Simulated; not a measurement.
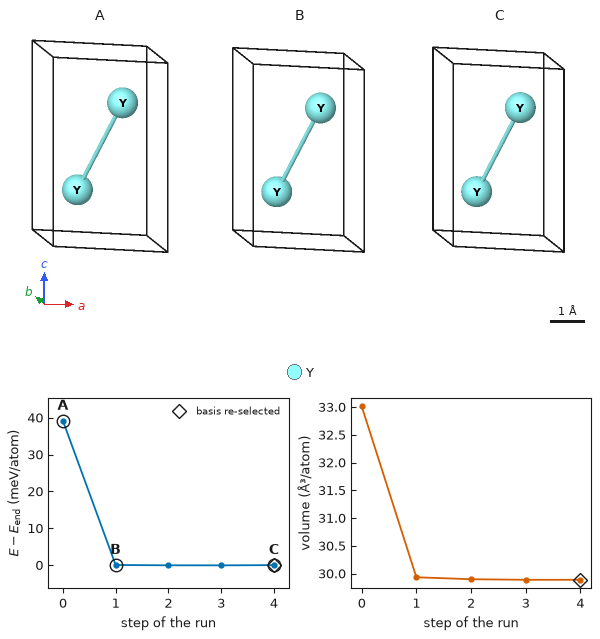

Frames of a relaxation of crystalline Y (set up in P6_3/mmc), marked on the history of the run. The picture is a ball-and-stick view of the cell of the calculation, seen slightly off an axis.

The run lets cell and atoms move.

All numbers below come from Kohn-Sham DFT of a periodic cell, LDA, built-in PAW.

Input
```yaml
crystal:
  lattice:
    - [3.6474, 0.0, 0.0]
    - [-1.8237, 3.1587410578, 0.0]
    - [0.0, 0.0, 5.7306]
  atoms:
    - { symbol: "Y", position: [0.6666666667, 0.3333333333, 0.75] }
    - { symbol: "Y", position: [0.3333333333, 0.6666666667, 0.25] }
hamiltonian:
  xc: lda
  pseudopotentials: { kind: paw }
kpoints:
  mp_grid: { grid: [8, 8, 5] }
scf:
  occupations: { method: fermi_dirac, width: 0.05 }
output:
  forces: true
  stress: true
  eigenvalues: true
  write_density: true
  write_potential: true
  elf: true
  volumetric_format: npy
relax:
  f_tol: 0.01
  max_steps: 40
  cell: { stress_tol: 0.05 }
```

Run as
```bash
dft run input.yaml --threads 2 --pin off --max-ram 5632MiB --backend cpu --events-out ev --progress --plain --runs-dir out
```

Question: Describe the path.

Answer: After 3 accepted moves (4 points after the start) the energy has fallen by 39.1 meV per atom. All forces vanish by symmetry, so only the cell relaxes. The pressure goes from −3.77 to 0.00 GPa. At 1 point the geometry stayed and the basis and grid were re-selected for the new cell (energy shift of 0.1 meV per atom at most each time). The atoms keep their places relative to the cell (all moves are under 0.005 Å). The volume changes by −9.5 %, with a = b 3.647 → 3.530 Å (−3.2 %), c 5.731 → 5.539 Å (−3.4 %). Near-neighbour distances that change, for instance: Y–Y 3.556 → 3.438 Å, Y–Y 3.647 → 3.530 Å. The space group stays P6_3/mmc (No. 194). Energy changes below include the shifts from bases selected anew. From step 0 to 1: volume −9.3 %, energy −39.1 meV per atom. From step 1 to 4: volume −0.2 %, energy 0.0 meV per atom.

Time and hardware: the LDA cell relaxation behind this (2 atoms in its input) needed 2.8 s (wall time) on 2 threads of AMD EPYC 7R13 (Zen 3), with a peak memory of 0.4 GiB. The host was shared, and the program was a development build.
